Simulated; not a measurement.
```
Y Zn
1.0
     3.04192   -3.04192    0.00000
     0.00000    3.04192    3.04192
    -5.01717   -5.01717    5.01717
Y Zn
3 3
Direct
  0.66667 0.33333 0.33041
  0.00000 0.00000 0.99708
  0.33333 0.66667 0.66374
  0.00000 0.00000 0.50292
  0.33333 0.66667 0.16959
  0.66667 0.33333 0.83626
```

Space group R3m; a structure from a database of computed crystals, not necessarily the ambient phase; changed on purpose from its base cell (strained and moved within a subgroup); computed pressure about 7 GPa in this cell; computed without spin polarisation.

Method: DFT PBE, scalar-relativistic, plane waves, PAW.

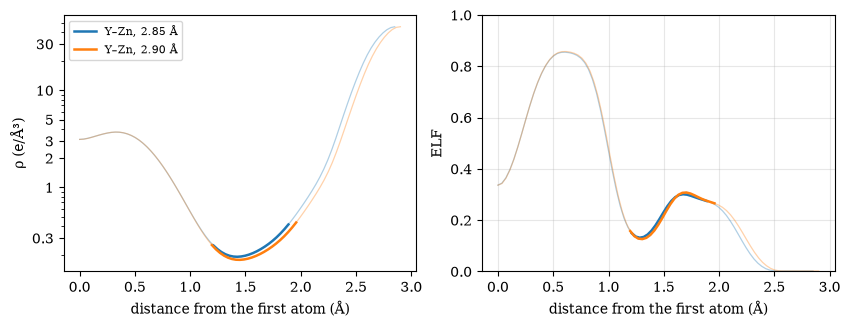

YZn. Valence charge density (pseudo) and ELF along straight lines between neighbouring atoms. Thin, pale parts lie inside the atomic spheres.

Core electrons are frozen (PAW), and the valence fields are smoothed inside the atomic spheres.

Compare the contacts.

Answer. Y–Zn (2.85 Å): the density is about 0.19 e/Å³ at the midpoint; the ELF is about 0.20 at the midpoint (no localised pair shows between them).
Y–Zn (2.90 Å): ρ at the midpoint is about 0.18 e/Å³; the ELF is about 0.20 at the midpoint: no shared electron pair shows on this line.

Time and hardware: the PBE single point behind this (2 atoms in its input) needed 29 s of wall time on one thread (processor not recorded). Launch command: `dft run input.yaml --threads 1 --pin off --max-ram 1331MiB --backend cpu --events-out ev --progress --plain --runs-dir out`. The program was a development build.
